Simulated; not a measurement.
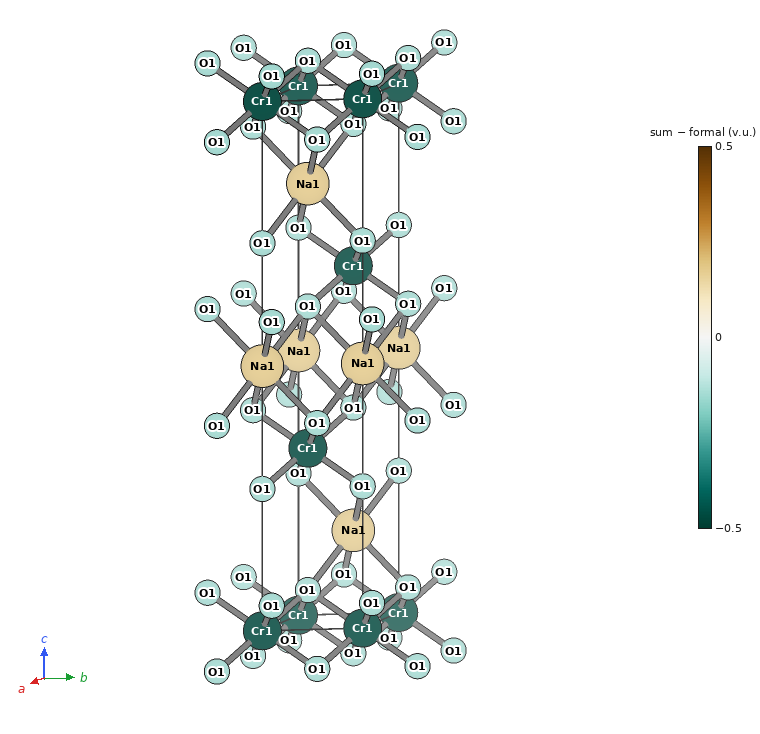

Atoms of NaCrO$_{2}$ (R-3m) coloured by their computed bond-valence sum less the size of their formal valence (view slightly off an axis).

Bond valence s = exp((R0 − d)/b), R0 fitted to published crystal structures with b = 0.37 Å; R0 in Å: Na+–O 1.774; Cr3+–O 1.718.

Source of the atomic positions: the end point of a relaxation with DFT PBE+U, scalar-relativistic, plane waves, PAW.

```xyz
12
Lattice="3.0360 0.0000 0.0000 -1.5180 2.6292 0.0000 0.0000 0.0000 16.0363" Properties=species:S:1:pos:R:3 pbc="T T T"
Na    1.5180    0.8764   13.3636
Cr    0.0000    0.0000    0.0000
O     0.0000    1.7528   14.9869
O     0.0000    0.0000   11.7403
Na    0.0000    1.7528    2.6727
Cr    1.5180    0.8764    5.3454
O     0.0000    0.0000    4.2960
O     1.5180    0.8764    1.0494
Na    0.0000    0.0000    8.0182
Cr    0.0000    1.7528   10.6909
O     1.5180    0.8764    9.6415
O     0.0000    1.7528    6.3948
```

Site labels: Na1 at 0.667, 0.333, 0.833; Cr1 at 0.000, 0.000, 0.000; O1 at 0.333, 0.667, 0.935.

> Which site departs most from its formal valence?

Cr1, whose sum is 2.53 against 3: it is underbonded, its bonds being long for the ion.

> Give the sums of all sites.

```json
{"site": "Na1", "x, y, z": "0.667, 0.333, 0.833", "formal valence": "+1", "bond-valence sum": "1.18", "difference": "0.18"}
{"site": "Cr1", "x, y, z": "0.000, 0.000, 0.000", "formal valence": "+3", "bond-valence sum": "2.53", "difference": "-0.47"}
{"site": "O1", "x, y, z": "0.333, 0.667, 0.935", "formal valence": "−2", "bond-valence sum": "1.85", "difference": "-0.15"}
```

> Is the structure strained by this measure?

The global instability index (root mean square of the differences over all atoms) is 0.27 v.u.: above 0.2, which by the usual rule of thumb marks a strained structure, or a parameter that doesn't suit the bond. Cells relaxed with PBE tend to have slightly long bonds, which would lower such sums; a cell held at other lengths needn't follow.

Run time: the PBE+U cell relaxation behind this (4 atoms in its input) took 1.7 min on one thread of Arm Neoverse V1. Launch command: `dft run input.yaml --threads 1 --pin off --max-ram 2560MiB --backend cpu --events-out ev --progress --plain --runs-dir out`. The host was shared, and the program was a development build.
